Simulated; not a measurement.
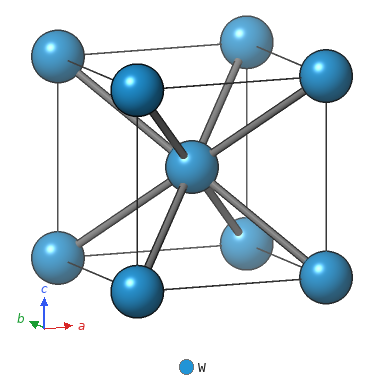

System: W, space group Im-3m (No. 229). The picture shows the conventional cell.

Structure:
```cif
data_structure
_symmetry_space_group_name_H-M 'P 1'
_symmetry_Int_Tables_number 1
_cell_length_a 2.7571
_cell_length_b 2.7571
_cell_length_c 2.7571
_cell_angle_alpha 109.471
_cell_angle_beta 109.471
_cell_angle_gamma 109.471
_cell_volume 16.13
loop_
_atom_site_label
_atom_site_type_symbol
_atom_site_fract_x
_atom_site_fract_y
_atom_site_fract_z
_atom_site_occupancy
W1 W 0.00000 0.00000 0.00000 1
```

Method: volume, enthalpy and cell of a crystal along a series of hydrostatic pressures at zero temperature, keeping its symmetry; changes are against the given cell; the k mesh follows the cell and the gap; plane waves with PAW datasets, Γ-centred k mesh. Level: PBE, no spin polarisation.

| setting | value |
| --- | --- |
| wave cutoff | 420 eV |
| occupations | Gaussian |
| k mesh at zero pressure | 18×18×18 |
| smearing width at zero pressure | 0.1 eV |

The change of b equals the change of a; the change of c equals the change of a.

Describe the result: the volume change and change of a against applied pressure. The applied pressure takes the values −3, 0, 3, 8, 15, 30, 60 GPa.

The volume change falls from 1.01 % at applied pressure −3 GPa to −13.60 % at 60 GPa. The change of a falls from 0.34 % at applied pressure −3 GPa to −4.75 % at 60 GPa. The solid is metallic at every point.

```tsv
applied pressure (GPa)	volume change (%)	change of a (%)
-3	1.01	0.34
0	0.00	0.00
3	-0.96	-0.32
8	-2.45	-0.82
15	-4.36	-1.48
30	-7.93	-2.72
60	-13.60	-4.75
```

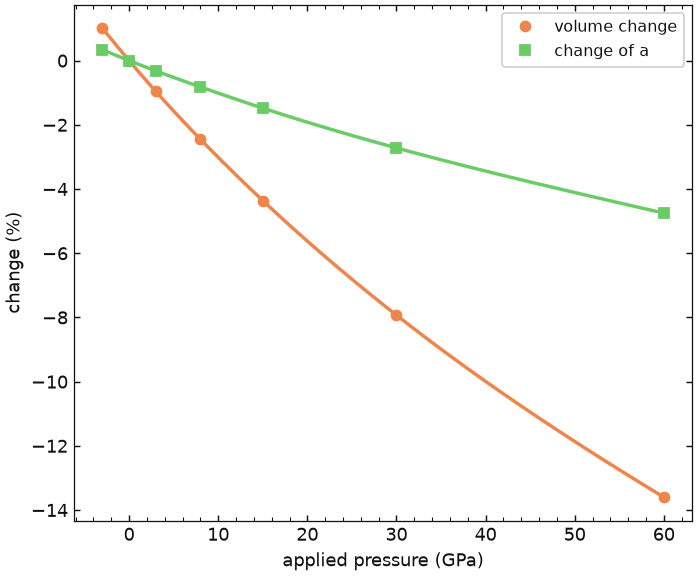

Cost: 7 timed runs behind this took 3 to 7 s of wall time each (median 3.8 s), on one thread of AMD EPYC 9R45 (Zen 5) or Intel Xeon 6975P-C (Granite Rapids). Of these: PBE cell relaxation, 7 s. Launch command: `dft run input.yaml --threads 1 --pin off --max-ram 2560MiB --backend cpu --events-out ev --progress --plain --runs-dir out`. The hosts were shared with other jobs. The program was a development build.
